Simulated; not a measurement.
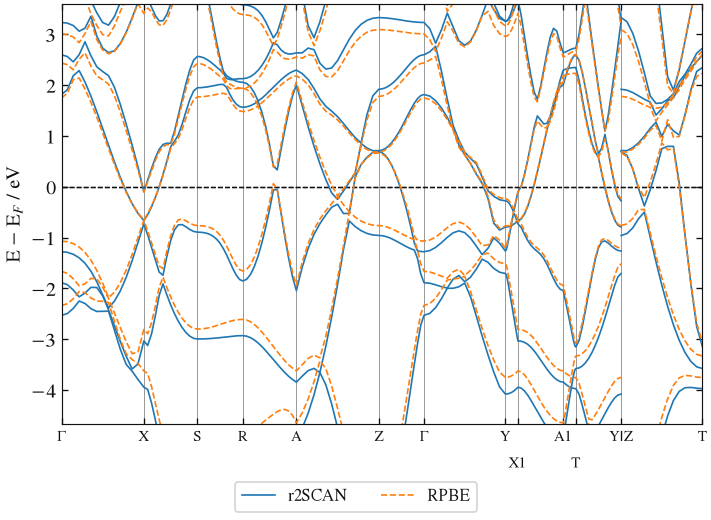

Band structures of TiSi, space group Cmmm (No. 65), 2 atoms in the primitive cell (a = 2.79 Å, b = 2.79 Å, c = 3.80 Å, α = 90.00°, β = 90.00°, γ = 98.76°), by two methods on the same cell. Each is counted from its own Fermi level.

**How do the methods compare?**

Both give a metal. Levels within 1 eV of the Fermi level in either run differ by 0.07 eV on average and by 0.21 eV at most (between Z and Γ). Filled levels 1 to 5 eV under it lie 0.22 eV deeper on average in r2SCAN than in RPBE.

Settings. r2SCAN: built-in PAW, no spin polarisation, no spin-orbit coupling, 10×10×7 k mesh, 500 eV cutoff, Fermi-Dirac smearing of 0.05 eV. RPBE: built-in PAW, no spin polarisation, no spin-orbit coupling, 6×6×4 k mesh, 420 eV cutoff, Fermi-Dirac smearing of 0.05 eV.

In reduced coordinates of the cell that was run, X is (0.434, 0.434, 0), S is (0, 0.5, 0), R is (0, 0.5, 0.5), A is (0.434, 0.434, 0.5), Z is (0, 0, 0.5), Y is (−0.5, 0.5, 0), X1 is (−0.434, 0.566, 0), A1 is (−0.434, 0.566, 0.5) and T is (−0.5, 0.5, 0.5). The PAW data sets were made with another functional. The cell comes from a database of computed structures, and whether it is the stable form of this composition wasn't checked. RPBE: the k mesh is coarse, so the values aren't converged.

Wall time of the runs with 2 atoms in the input: RPBE band structure, 1.5 s; r2SCAN band structure, 7 s. They ran on 2 threads of Arm Neoverse V1. Launch command: `dft run input.yaml --threads 2 --pin off --max-ram 5632MiB --backend cpu --events-out ev --progress --plain --runs-dir out`. This isn't a like-for-like benchmark. The hosts were shared with other jobs. The program was a development build.
